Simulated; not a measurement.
Take the following structure.

```
CELL_PARAMETERS angstrom
3.24590 0.00000 0.00000
-1.62295 2.81103 0.00000
0.00000 0.00000 32.26624
ATOMIC_POSITIONS crystal
S 0.00000 0.00000 0.45080
Ta 0.66667 0.33333 0.50000
S 0.00000 0.00000 0.54920
```

What crystal do these data define?

Answer. The stoichiometry is TaS₂. Content of the cell: 1 Ta, 2 S (Z = 1). The polyhedra are TaS6 trigonal prisms; they share edges. Around each S lie three Ta in a trigonal pyramidal arrangement at 2.46 Å. Each Ta has six S in a trigonal prismatic arrangement at 2.46 Å. Some metal-metal contacts may not be counted. The contacts within bonding distance build TaS2 layers parallel to (001).

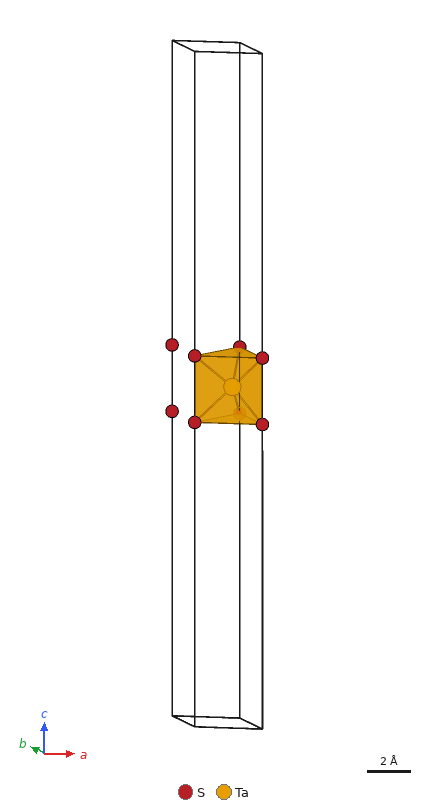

View slightly off an axis, drawn as a polyhedral model. The simulation cell is outlined; an atom on or near a face, edge or corner is repeated at each equivalent position. Colours: tantalum orange, sulfur red.

It goes back to a structure based on an entry of the Materials Project, from which a slab or single sheet was cut. The cell was then strained or its atoms displaced on purpose. The atoms were relaxed in a fixed cell with the program, DFT PBE+D3(BJ), scalar-relativistic, plane waves, PAW.

The PBE+D3(BJ) relaxation behind this (3 atoms in its input) took 42 s on one thread (processor not recorded). Command: `dft run input.yaml --threads 1 --pin off --max-ram 3072MiB --backend cpu --events-out ev --progress --plain --runs-dir out`. The program was a development build.
